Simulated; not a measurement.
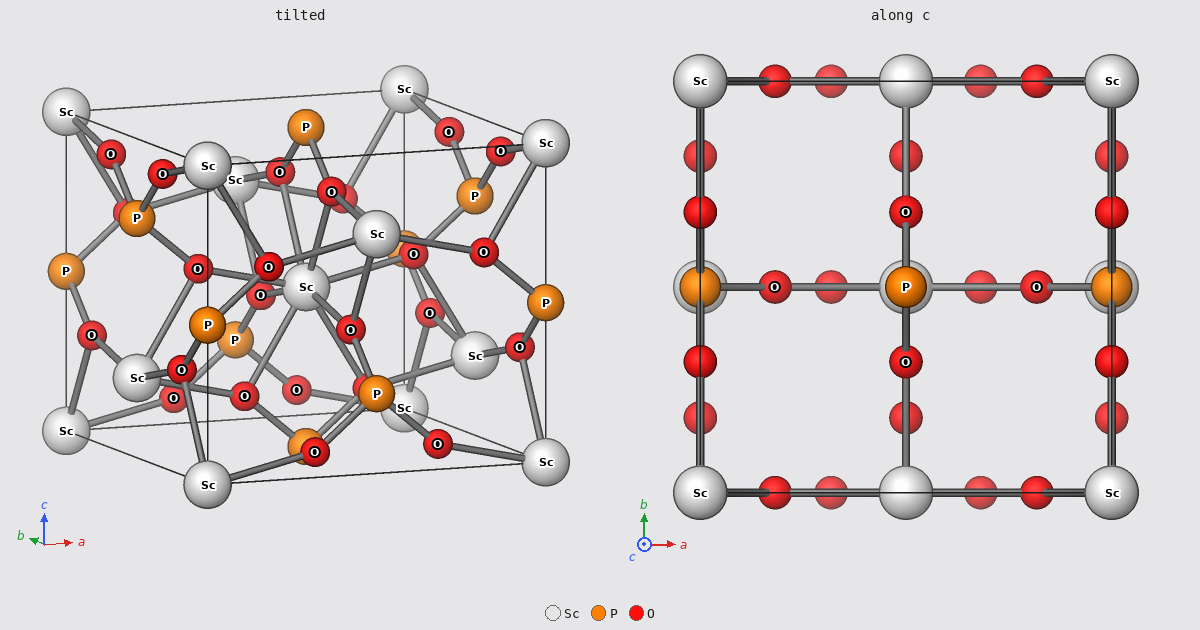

Structure drawing (ball-and-stick), viewed slightly off an axis and along the c axis. The conventional unit cell is outlined; an atom on or near a face, edge or corner is repeated at each equivalent position. Cell: a = 6.50 Å, b = 6.50 Å, c = 5.74 Å, α = 90.00°, β = 90.00°, γ = 90.00°.

The structure comes from a structure as deposited in the Crystallography Open Database, scaled to 103.2 % of the listed volume. Relaxation method: DFT, PAW plane waves, LDA.

What is this?

Its composition is ScPO4. The symmetry is that of I4_1/amd (No. 141), on a body-centred tetragonal lattice. The cell comprises 4 formula units: 4 Sc, 4 P, 16 O. Each Sc has eight O at about 2.1 to 2.2 Å. P is linked to four O in a distorted tetrahedral arrangement at about 1.5 Å. O bonds to two Sc and one P (about 2.1 to 2.2 Å to Sc, 1.5 Å to P). The bonds build a three-dimensional framework.

Theory: DFT, PAW plane waves, LDA. Numerical settings: a cutoff energy of 420 eV, k-points about 0.29 Å⁻¹ apart, Fermi-Dirac smearing of 0.1 eV, no spin polarisation.

Predict the gap.

An insulator at this level, with a gap of 4.80 eV on the k-mesh.

What does a Bader analysis give?

Sc +2.09 e; P +3.75 e; O -1.46 e.

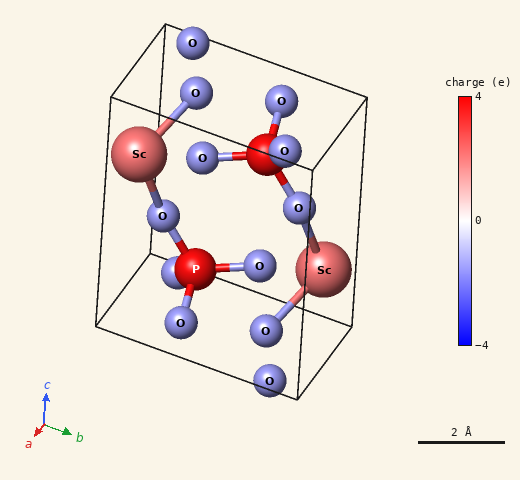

The atoms coloured by those charges. The run's cell of 12 atoms is drawn, so axes and origin can differ from the first picture.

Is this the optimised geometry for these settings?

Yes. All forces vanish to within 0.01 eV/Å. The pressure is 0.0 GPa, close to zero.

Run time: the run behind this (12 atoms in its input) took 69 s on 2 threads of Arm Neoverse V2. The command was `dft run input.yaml --threads 2 --pin off --max-ram 3584MiB --backend cpu --events-out ev --progress --plain --runs-dir out`. The host was shared, so the time is rough. The program was a development build.
